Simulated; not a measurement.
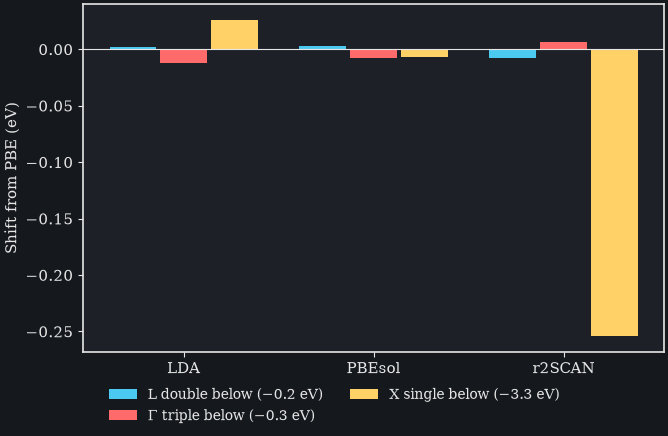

Levels near the Fermi level of fluorite-type ZrH₂, space group Fm-3m (No. 225), 3 atoms in the primitive cell (cubic a = 4.818 Å), a metal, by four methods on one cell, as shifts from PBE. Each level is counted from the Fermi level of its run and named by k point, degeneracy (spin aside) and side; the legend gives its PBE energy.

Which method departs most from PBE, and how?

Answer. r2SCAN: it moves L double below by −0.01 eV, Γ triple below by +0.01 eV and X single below by −0.25 eV. At these levels the other methods stay within 0.03 eV of PBE.

```
method  L double below (eV)  Γ triple below (eV)  X single below (eV)
   LDA                −0.21                −0.34                −3.32
   PBE                −0.21                −0.32                −3.35
PBEsol                −0.21                −0.33                −3.35
r2SCAN                −0.22                −0.32                −3.60
```

Settings. LDA: all-electron LAPW, 10×10×10 k mesh, Fermi-Dirac smearing of 0.05 eV. PBE: all-electron LAPW, 10×10×10 k mesh, Fermi-Dirac smearing of 0.05 eV. PBEsol: all-electron LAPW, 10×10×10 k mesh, Fermi-Dirac smearing of 0.05 eV. r2SCAN: all-electron LAPW, 10×10×10 k mesh, Fermi-Dirac smearing of 0.05 eV. No run carries moments or holds spin-orbit coupling.

The cell is a database's computed one. The Fermi levels are those of this mesh and smearing.

Wall time of the runs with 3 atoms in the input: LDA band structure, 3.1 s; PBEsol single point, 3.2 s; r2SCAN band structure, 4 s; PBE single point, 6.3 s. They ran on 2 threads of various Arm Neoverse and Intel Xeon processors. Launch command of the longest: `dft run input.yaml --threads 2 --pin off --max-ram 6144MiB --backend cpu --events-out ev --progress --plain --runs-dir out`. Each time covers all that its run computed. The hosts were shared, and the program was a development build.
